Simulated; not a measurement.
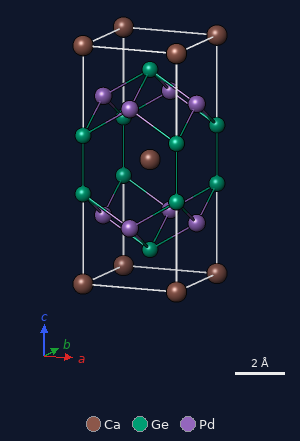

Phonons of crystalline CaGe$_{2}$Pd$_{2}$, space group I4/mmm (No. 139), at the zone centre. The picture is a ball-and-stick view of the conventional cell (2 times the calculation's cell), seen slightly off an axis. Lengths and directions refer to the drawn axes. Only the shorter bonds are drawn.

Level of theory: DFT LDA, scalar-relativistic, plane waves, PAW. Settings: plane-wave cutoff 420 eV; k-point mesh 12 × 12 × 12; occupations fermi dirac; smearing width 0.15 eV; no spin polarisation.

The frequencies depend somewhat on the k-mesh and the smearing.

Q: Which optical modes does it have, at what frequencies, and is it stable there?

A: The calculation's cell holds 5 atoms, so there are 12 optical modes, in 8 levels. The optical modes span 2E_g + B₁g + 2E_u + 2A₂u + A₁g. No level is unstable.

```json
{"level": "1", "symmetry": "E_g", "frequency (cm⁻¹)": "82", "activity": "Raman-active"}
{"level": "2", "symmetry": "B₁g", "frequency (cm⁻¹)": "114", "activity": "Raman-active"}
{"level": "3", "symmetry": "E_u", "frequency (cm⁻¹)": "147", "activity": "infrared-active"}
{"level": "4", "symmetry": "A₂u", "frequency (cm⁻¹)": "161", "activity": "infrared-active"}
{"level": "5", "symmetry": "A₂u", "frequency (cm⁻¹)": "198", "activity": "infrared-active"}
{"level": "6", "symmetry": "E_u", "frequency (cm⁻¹)": "217", "activity": "infrared-active"}
{"level": "7", "symmetry": "E_g", "frequency (cm⁻¹)": "219", "activity": "Raman-active"}
{"level": "8", "symmetry": "A₁g", "frequency (cm⁻¹)": "244", "activity": "Raman-active"}
```

In this calculation the crystal has no gap, so free carriers would screen its infrared response.

The displacement patterns (one member of each degenerate set), 6 of the levels:

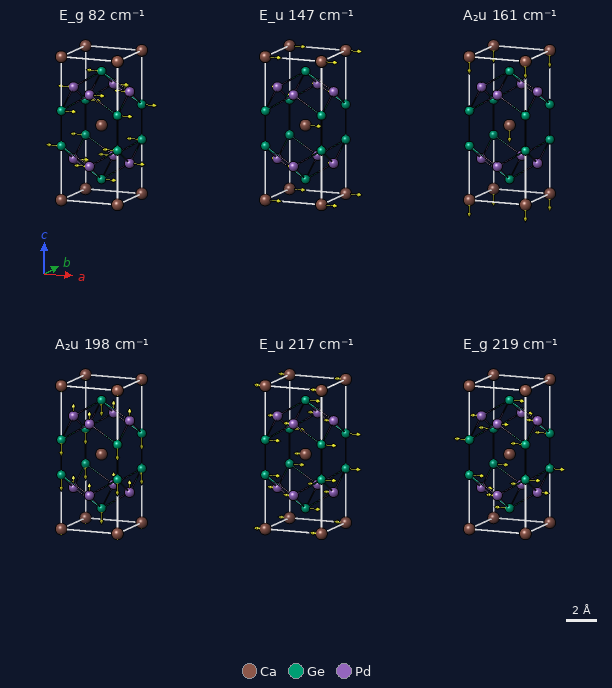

The LDA phonon run behind this took 4.6 min of wall time on 2 threads of Intel Xeon 6975P-C (Granite Rapids), with a peak memory of 3.3 GiB. The command was `dft run input.yaml --threads 2 --pin off --max-ram 6144MiB --backend cpu --events-out ev --progress --plain --runs-dir out`. The host was shared, and the program was a development build.
